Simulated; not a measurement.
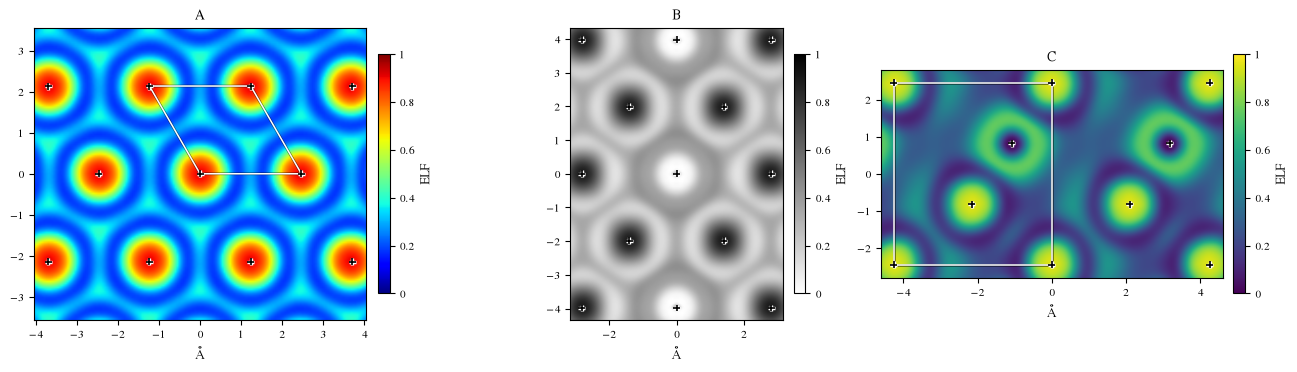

The ELF of 3 systems, each on a plane through atoms (crosses mark nuclei in the plane).

Method: Kohn-Sham DFT of a periodic cell, LDA, built-in PAW.

System 1: Cr2C, the (110) plane of the conventional cell. Space group P-3m1; a cell that goes back to a database of computed crystals (as listed there, or changed since), not necessarily the ambient phase; not relaxed (largest force 0.6 eV/Å); computed pressure about −17 GPa in this cell; the program warned that a starting moment wasn't kept; spin-polarised, but the moments vanished.

```
Cr C
1.0
     2.83418    0.00000    0.00000
    -1.41709    2.45447    0.00000
     0.00000    0.00000    4.25894
Cr C
2 1
Direct
  0.33333 0.66667 0.75329
  0.66667 0.33333 0.24671
  0.00000 0.00000 0.50000
```

System 2: Mn, the (001) plane of the conventional cell. Space group P6₃/mmc; a cell that goes back to a database of computed crystals (as listed there, or changed since), not necessarily the ambient phase; computed pressure about −14 GPa in this cell; the program warned that a starting moment wasn't kept; spin-polarised, but the moments vanished.

```xyz
2
Lattice="2.4670 0.0000 0.0000 -1.2335 2.1365 0.0000 0.0000 0.0000 3.9992" Properties=species:S:1:pos:R:3 pbc="T T T"
Mn    0.0000    1.4243    0.9998
Mn    1.2335    0.7121    2.9994
```

System 3: Fe3Ge, the (101) plane of the conventional cell. Space group Fm-3m; a cell that goes back to a database of computed crystals (as listed there, or changed since), not necessarily the ambient phase; computed pressure about −8 GPa in this cell; spin-polarised.

```yaml
crystal:
  lattice:
    - [5.63377, 0.00000, 0.00000]
    - [0.00000, 5.63377, 0.00000]
    - [0.00000, 0.00000, 5.63377]
  atoms:
    - { symbol: Ge, position: [0.00000, 0.00000, 0.00000] }
    - { symbol: Ge, position: [0.50000, 0.50000, 0.00000] }
    - { symbol: Ge, position: [0.50000, 0.00000, 0.50000] }
    - { symbol: Ge, position: [0.00000, 0.50000, 0.50000] }
    - { symbol: Fe, position: [0.75000, 0.25000, 0.25000] }
    - { symbol: Fe, position: [0.25000, 0.75000, 0.25000] }
    - { symbol: Fe, position: [0.25000, 0.25000, 0.75000] }
    - { symbol: Fe, position: [0.75000, 0.75000, 0.75000] }
    - { symbol: Fe, position: [0.25000, 0.25000, 0.25000] }
    - { symbol: Fe, position: [0.75000, 0.75000, 0.25000] }
    - { symbol: Fe, position: [0.75000, 0.25000, 0.75000] }
    - { symbol: Fe, position: [0.25000, 0.75000, 0.75000] }
    - { symbol: Fe, position: [0.50000, 0.00000, 0.00000] }
    - { symbol: Fe, position: [0.00000, 0.50000, 0.00000] }
    - { symbol: Fe, position: [0.00000, 0.00000, 0.50000] }
    - { symbol: Fe, position: [0.50000, 0.50000, 0.50000] }
```

Match each panel to its system.

Panel A is system 2, Mn: the plane holds Mn. Mn–Mn (2.47 Å): the ELF is about 0.30 at the midpoint (no localised pair shows between them). Panel B is system 3, Fe3Ge: the plane holds Ge and Fe. Fe–Ge (2.44 Å): the ELF is about 0.35 at the midpoint. Panel C is system 1, Cr2C: the plane holds Cr and C. Cr–C (1.96 Å): the ELF peaks at about 0.75 in the valence shell of C, 0.6 Å from its nucleus, and is about 0.30 at the midpoint.

Timing: 3 timed runs behind this (LDA single point; inputs of 2 to 4 atoms) took 6.7 to 8.7 s of wall time each, on 1 to 2 threads of Arm Neoverse V2 or Intel Xeon at 2.3 GHz. Launch command of the longest: `dft run input.yaml --threads 1 --pin off --max-ram 3584MiB --backend cpu --events-out ev --progress --plain --runs-dir out`. The hosts were shared, and the program was a development build.
